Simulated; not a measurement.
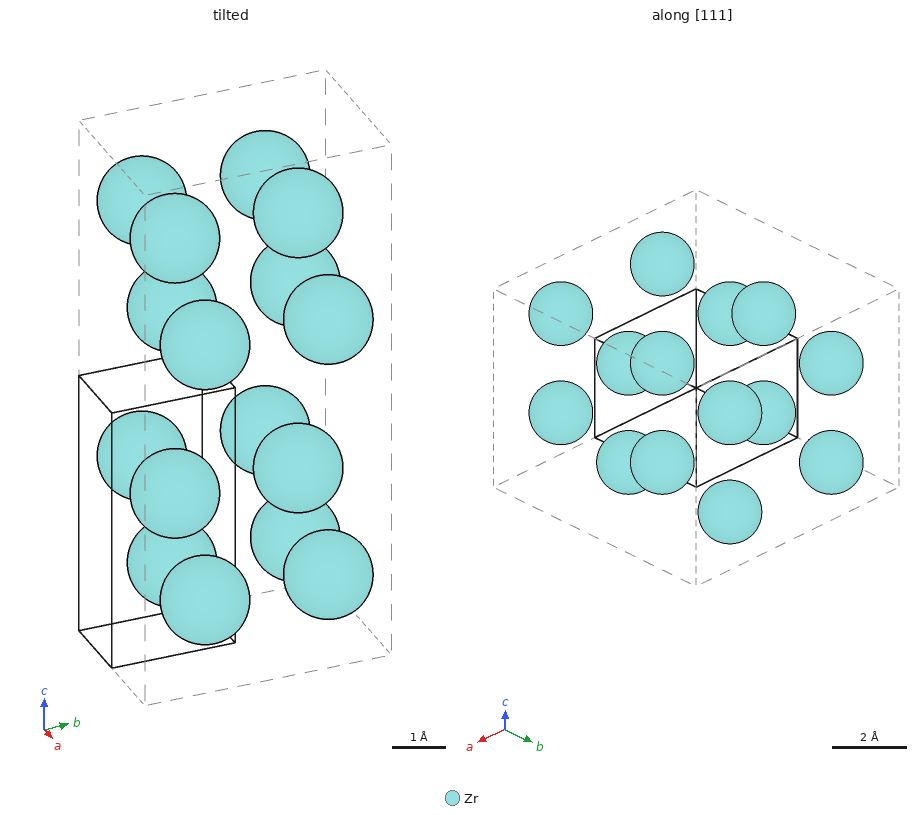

Drawn in the spheres-only manner and seen slightly off an axis and along [111]. The solid box is one conventional unit cell, and 2×2×2 cells are shown.

- The element is zirconium.
- Its lattice is primitive hexagonal, its space group P6_3/mmc (No. 194).
- The prototype is hexagonal close-packed (Mg type).
- The cell holds two atoms.
- Zr sits among twelve Zr in an anticuboctahedral arrangement at about 3.1 to 3.2 Å.

Source of the structure: a structure as deposited in the Crystallography Open Database. The cell was then strained or its atoms displaced on purpose. It went into a calculation with the program.

At this level of theory the cell isn't at rest (compressed, at 7 GPa), so its distances can differ from those at equilibrium, the more so the softer the solid.

The run behind this (2 atoms in its input) took 2.9 s of wall time on one thread of Intel Xeon 6975P-C (Granite Rapids). The host was shared with other jobs. The program was a development build.
